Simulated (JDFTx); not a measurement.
**GaP: 6 runs along one coordinate**

System: GaP (F-43m, 2 atoms in the cell).
Method: Kohn-Sham DFT of a periodic cell, r2SCAN, SG15-PBE-1.2, no spin polarisation (JDFTx 1.7.0 (patched build)).

The 6 runs differ only in the geometry, by an even scaling of the cell at fixed fractional positions. The structure derives from an entry of the Crystallography Open Database.

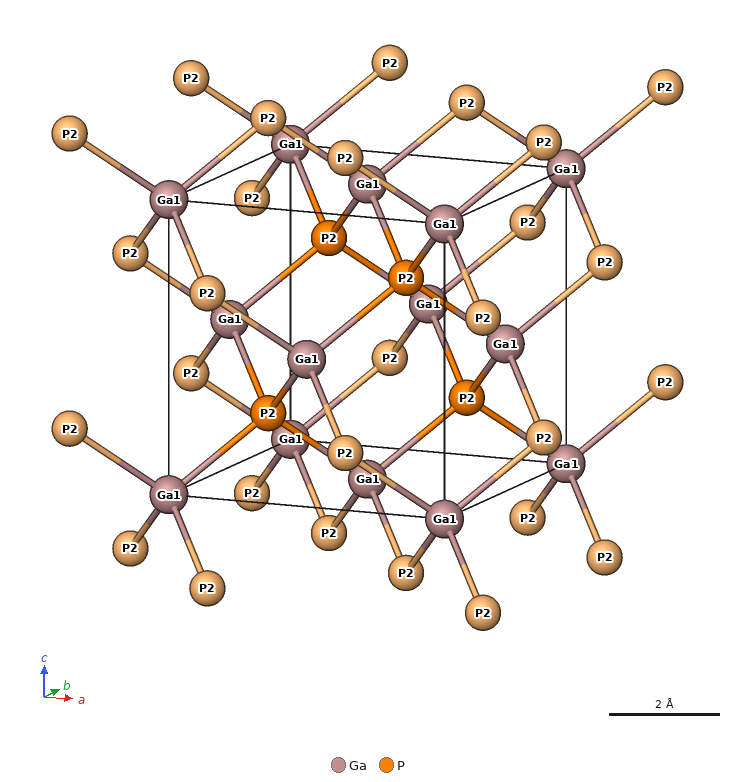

Figure 1. The structure of run 4 (ball-and-stick view of the cell 4 times as large as that of the calculation, set on its symmetry axes, seen slightly off an axis; neighbours outside the cell are drawn fainter; atoms are numbered from 1 in the order of the input).

### Input of run 4
```
lattice \
    0.0000000000     5.1840829172     5.1840829172 \
    5.1840829172     0.0000000000     5.1840829172 \
    5.1840829172     5.1840829172     0.0000000000
coords-type Cartesian
ion Ga     0.0000000000     0.0000000000     0.0000000000 1
ion P      7.7761243758     7.7761243758     7.7761243758 1

ion-species pseudo/Ga.upf
ion-species pseudo/P.upf
elec-cutoff 40 320
elec-ex-corr mgga-x-r2scan mgga-c-r2scan
kpoint-folding 6 6 6
elec-smearing Fermi 0.0018374661
elec-n-bands 15
electronic-SCF nIterations 100 energyDiffThreshold 1e-09
electronic-minimize nIterations 30 energyDiffThreshold 1e-7
forces-output-coords Cartesian

dump-name run.$VAR
dump End Ecomponents EigStats BandEigs Kpoints Forces Stress ElecDensity KEdensity
```

Command:
```bash
jdftx -c 1 -i GaP.in -o GaP.out
```

Run 2 differs from it as follows:
```diff
-    0.0000000000     5.1840829172     5.1840829172 \
-    5.1840829172     0.0000000000     5.1840829172 \
-    5.1840829172     5.1840829172     0.0000000000
+    0.0000000000     5.0803733169     5.0803733169 \
+    5.0803733169     0.0000000000     5.0803733169 \
+    5.0803733169     5.0803733169     0.0000000000
-ion P      7.7761243758     7.7761243758     7.7761243758 1
+ion P      7.6205599754     7.6205599754     7.6205599754 1
```

### Results, with one run withheld

| run | volume per atom (Å³) | free energy per atom, from the lowest run given (meV) | pressure (GPa) | gap on the mesh (eV) |
| --- | --- | --- | --- | --- |
| 1 | 19.026 | 12.41 | 4.17 | 1.80 |
| 2 | 19.431 | ? | ? | ? |
| 3 | 20.240 | 0.00 | −1.57 | 1.84 |
| 4 | 20.645 | 4.88 | −3.13 | 1.78 |
| 5 | 21.050 | 13.43 | −4.52 | 1.66 |
| 6 | 21.455 | 25.29 | −5.77 | 1.50 |

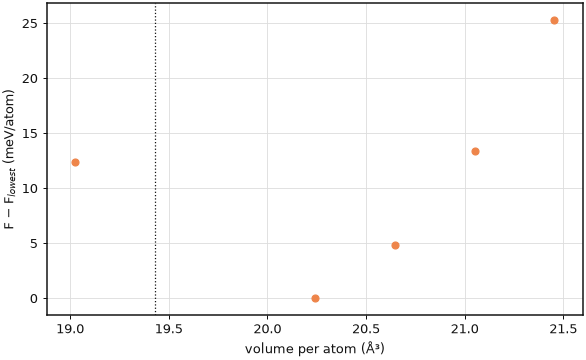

Figure 2. Free energy per atom of the runs given; the dotted line marks run 2.

Fit the runs given and predict run 2.

A cubic polynomial in V^(−2/3) (the Birch–Murnaghan form), fitted to the 5 runs given, misses them by at most 0.01 meV per atom. With x = V^(−2/3) − 0.13370 Å⁻², it reads F = 2.1032 − 2839 x + 6.5244e+05 x² + 1.8716e+06 x³ (meV per atom). At run 2 it gives 3.22 meV per atom, and the run itself gives 3.28. The slope of the fit gives a pressure −dF/dV of 2.56 GPa there, and the run prints 2.05 GPa. The two needn't agree exactly: the fit is approximate, and the printed stress is taken on a finite basis. The fit has its minimum at 19.970 Å³ per atom, where V d²F/dV² gives 87.5 GPa: the bulk modulus at this level, since symmetry fixes the shape and the positions. The gap on the mesh lies between 1.50 eV (run 6) and 1.84 eV (run 3); run 2 has 1.84 eV. These are gaps of this functional on this mesh, which can miss the band edges; they aren't the measured gap.

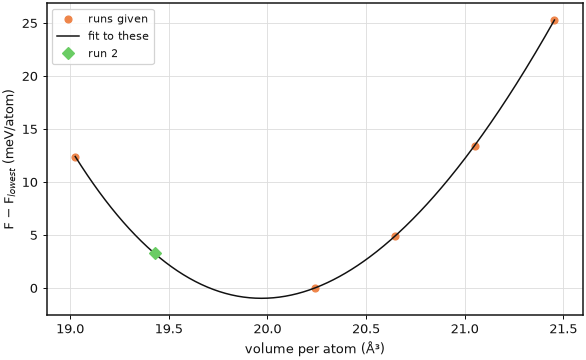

Figure 3. The fit and the withheld run.

### Some lines of the output (run 2)
```
[...]
unit cell volume = 262.251
     Etot =      -71.6846089908725190
        F =      -71.6846089908985391
	HOMO-LUMO gap: +0.067648
	Optical gap  : +0.087002 at state 0 ( [ +0.000000 +0.000000 +0.000000 ] spin 0 )
```

Notes: Points of doubt noted for this run: metagga forces on grid.

Run times: 6 timed runs behind this (r2SCAN equation of state; inputs of 2 atoms) needed 5.2 to 10 min of wall time each (median 7.6 min), on one thread of Arm Neoverse V1. The hosts were shared with other jobs.
